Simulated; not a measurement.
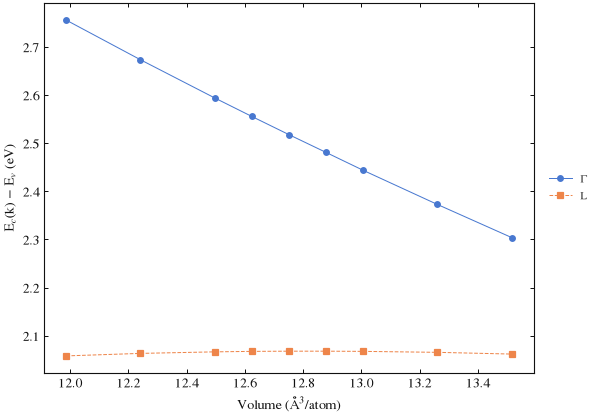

Lowest conduction level at Γ, counted from the valence-band top at L, and the lowest one over the whole k mesh, at L. In reduced coordinates of the cell that was run, L is (0.5, 0, 0).

System: ScCuO2, space group R-3m (No. 166), 4 atoms in the primitive cell. The cell is scaled at fixed shape and fractional positions. At 12.75 Å³/atom, a = 3.215 Å, c = 17.089 Å (hexagonal axes). Computed with an electronic-structure code: PBEsol, all-electron LAPW, no spin polarisation, no spin-orbit coupling, 12×12×12 k mesh, Fermi-Dirac smearing of 0.05 eV.

Q: How does each level move from 11.99 Å³/atom to 13.52 Å³/atom?

A: Γ falls by 0.46 eV and L stays within 0.01 eV.

Q: What are the deformation potentials dE/d ln V?

A: Straight lines against ln V have slopes of −3.8 eV at Γ and 0.0 eV at L.

The values:
| volume | Γ (eV) | L (eV) | pressure (GPa) |
| --- | --- | --- | --- |
| 11.99 Å³/atom | 2.76 | 2.06 | 7.5 |
| 12.24 Å³/atom | 2.67 | 2.06 | 3.7 |
| 12.50 Å³/atom | 2.59 | 2.07 | 0.2 |
| 12.62 Å³/atom | 2.56 | 2.07 | −1.3 |
| 12.75 Å³/atom | 2.52 | 2.07 | −2.8 |
| 12.88 Å³/atom | 2.48 | 2.07 | −4.2 |
| 13.01 Å³/atom | 2.44 | 2.07 | −5.6 |
| 13.26 Å³/atom | 2.37 | 2.07 | −8.0 |
| 13.52 Å³/atom | 2.30 | 2.06 | −10.3 |

LDA, GGA and most meta-GGA functionals understate gaps.

Cost: 9 timed runs behind this (inputs of 4 atoms) took 3.1 to 7.1 min of wall time each (median 5.3 min), on one thread of various Arm Neoverse and Intel Xeon processors. Launch command: `dft run input.yaml --threads 1 --pin off --max-ram 4096MiB --backend cpu --events-out ev --progress --plain --runs-dir out`. The hosts were shared, and the program was a development build.
